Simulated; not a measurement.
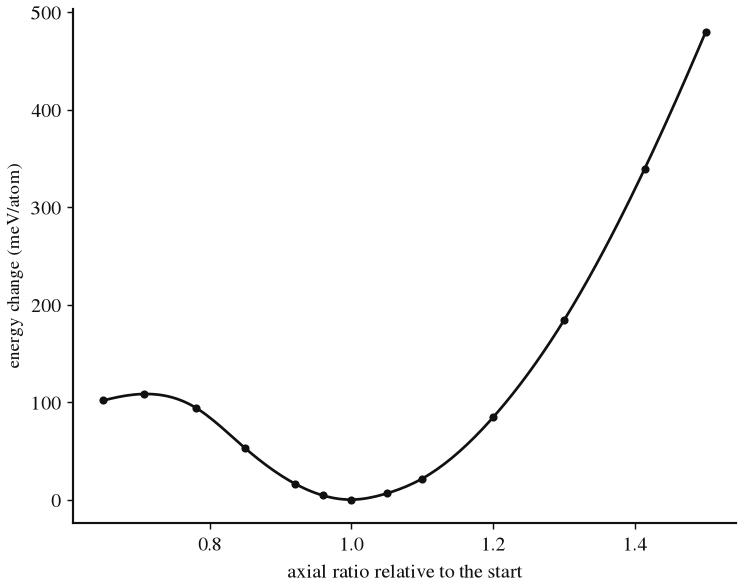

The figure shows the energy change against relative axial ratio.

Method: deformation of a crystal at fixed volume, lengths along the axis scaled against those across it, fractional coordinates fixed, by plane-wave density functional theory with PAW datasets, free energies less that of the undisturbed cell, pressure positive in compression; scalar-relativistic. Level: r2SCAN, no spin polarisation.

Q: For which of these solids was it computed?
A. TaN, P-62m (No. 189), 11.4 Å³/atom, path axial
B. Ag, P6_3/mmc (No. 194), 17.8 Å³/atom, path axial
C. Al, Fm-3m (No. 225), 16.6 Å³/atom, path tetragonal

A: C, Al: energy change from 0 meV/atom to 479 meV/atom. The others give: TaN, energy change from 0 meV/atom to 354 meV/atom; Ag, energy change from 0 meV/atom to 236 meV/atom.

For Ag, limits of the calculation: reference crystal is not relaxed; the atomic fractions, and in a volume scan the shape, are frozen while scaling, which makes layered, chain and framework solids too stiff.

For Al, limits of the calculation: reference crystal is not relaxed.

For TaN, limits of the calculation: the atomic fractions, and in a volume scan the shape, are frozen while scaling, which makes layered, chain and framework solids too stiff.

Time and hardware: 29 of the runs behind this (r2SCAN single point) needed 8.2 to 96 s of wall time each (median 58 s), on one thread of various AMD EPYC, Arm Neoverse and Intel Xeon processors. Launch command: `dft run input.yaml --threads 1 --pin off --max-ram 2560MiB --backend cpu --events-out ev --progress --plain --runs-dir out`. The hosts were shared with other jobs. The program was a development build.
